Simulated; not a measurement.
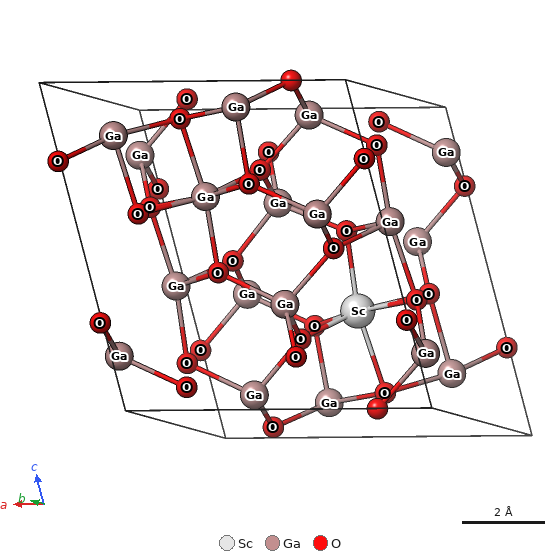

The crystal in a ball-and-stick representation, seen from a general direction. Lines trace the edges of the supercell. The host is Ga2O3, in a cell of 40 sites, and the cell is neutral.

Spot the defect.

Answer. Scandium on a gallium site (a substitutional impurity). It is bonded to six O in a distorted octahedral arrangement at about 2.0 to 2.2 Å.

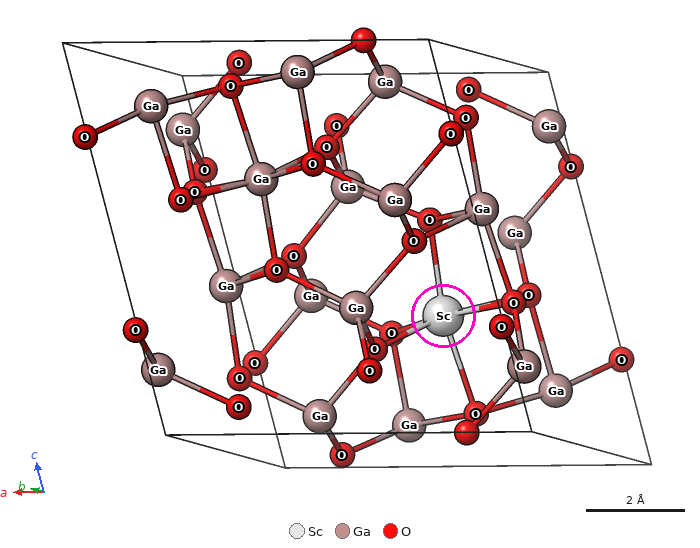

The same cell with a ring at the defect's site.

The atoms were relaxed in the host's cell with DFT PBEsol, scalar-relativistic, plane waves, PAW.

The PBEsol relaxation behind this (40 atoms in its input) took 1.7 min on 8 threads of Arm Neoverse N1, with a peak memory of 2 GiB. The machine was shared, and the program was a development build.
